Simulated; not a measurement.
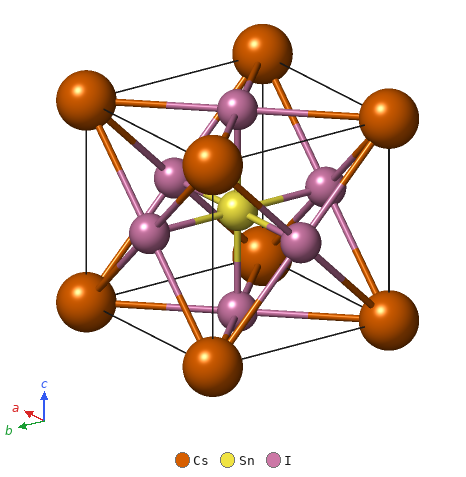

The crystal in a ball-and-stick representation, seen from a general direction. Thin lines show the conventional unit cell, with boundary atoms drawn in all their periodic places.

CsSnI3, space group Pm-3m (No. 221), a = 6.13 Å, b = 6.13 Å, c = 6.13 Å, α = 90.00°, β = 90.00°, γ = 90.00°.

Calculation details: unnamed code, DFT PBEsol, scalar-relativistic, plane waves, PAW; a basis cut at 420 eV, a 6×6×6 k-point grid, Gaussian smearing of 0.01 eV, no spin polarisation.

### Classify it as metallic or gapped, with the value.

A semiconductor at this level, with a gap of 0.11 eV, direct.

Its origin is a measured structure from the Crystallography Open Database. Earlier steps of the study, as a rule a relaxation of our own, may have changed the cell and positions, so they can lie some per cent off the listed ones. The program was used for an electronic-structure calculation on it.
